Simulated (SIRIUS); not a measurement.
NbRh

```yaml
crystal:
  lattice:
    - [0.00000, -2.81300, 0.00000]
    - [-4.51000, 0.00000, 0.00000]
    - [0.00000, 0.00000, -4.80800]
  atoms:
    - { symbol: Rh, position: [0.49750, 0.24529, 0.66578] }
    - { symbol: Rh, position: [0.50354, 0.75036, 0.32169] }
    - { symbol: Nb, position: [0.01199, 0.25020, 0.17600] }
    - { symbol: Nb, position: [0.00022, 0.74571, 0.81381] }
```

Space group P1; not relaxed (largest force 0.7 eV/Å).

Theory: Kohn-Sham DFT of a periodic cell, PBEsol, all-electron FP-LAPW (SIRIUS 7.12.0).

**What can the converged electron density tell about the bonding?**

Nb–Rh (2.76 Å): the density is about 0.33 e/Å³ at the midpoint.
Nb–Rh (2.81 Å): ρ is about 0.32 e/Å³ halfway.

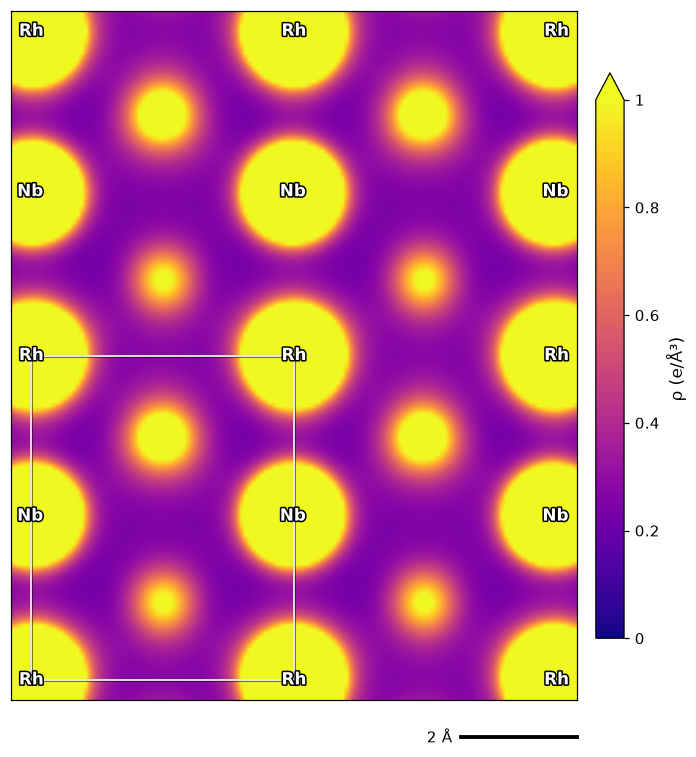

Computed electron density on the (101) plane of the conventional cell. Atoms just off the plane (Rh, 0.8 Å away and Nb, 0.9 Å away) can leave unmarked features too.

The calculation treats all electrons.

Run time: the PBEsol single point behind this (4 atoms in its input) took 14 min of wall time on one thread of Arm Neoverse V1. The host was shared with other jobs.
